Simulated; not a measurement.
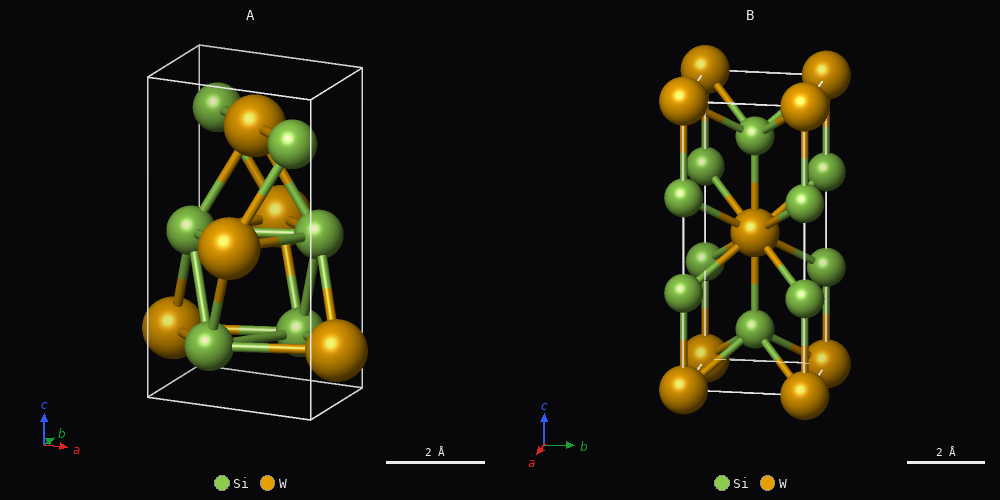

Two structures of Si₂W, each relaxed (cell and atoms) at zero pressure; conventional cells in solid outline, small ones repeated, each panel with its own scale. Alike in all runs: unnamed code; functional r2SCAN; potentials built-in PAW; cutoff 500 eV; occupations fermi-dirac, width 0.05 eV; no spin polarisation; no spin-orbit coupling.

Question: Give the type and space group of each panel.

Answer: A: 9 atoms a cell on a primitive hexagonal lattice, P6₂22; B: 6 atoms a cell on a body-centred tetragonal lattice, I4/mmm.

Question: Rank them by energy, lowest first.

Answer: B, then A (+72 meV/atom), static energies at zero smearing.

Question: Collect the results in a table.

Answer:
| panel | space group | E − E(lowest) (meV/atom) | volume (Å³/atom) | gap (eV) |
| --- | --- | --- | --- | --- |
| B | I4/mmm | 0 | 13.4 | metal |
| A | P6₂22 | 72 | 13.3 | 0.34 |

The starts are database entries or structure types tried for this composition, and the most stable form need not be among them. Gaps are the least found among the computed k-points; where the band edges lie elsewhere, the true gap is smaller, at times by an eV.

Caveat: the plane-wave basis is chosen anew once the cell has moved, so the energies of steps on either side of that aren't comparable; spin-orbit coupling is left out, which shifts the gaps of compounds of heavy elements; semilocal functionals give gaps below the measured ones; gaps of a few tenths of an eV or less are fragile: at this level of theory the bands may already be inverted off the mesh, while measured gaps, where the compound is known, are often wider than semilocal functionals give.

Of two timed runs behind this (r2SCAN cell relaxation; inputs of 3 to 9 atoms), the shorter took 33 s of wall time and the longer 62 s, on 2 to 4 threads of Arm Neoverse V2 or Intel Xeon at 2.5 GHz (Skylake/Cascade Lake). Launch command of the longer: `dft run input.yaml --threads 4 --pin off --max-ram 11264MiB --backend cpu --events-out ev --progress --plain --runs-dir out`. The hosts were shared with other jobs. The program was a development build.
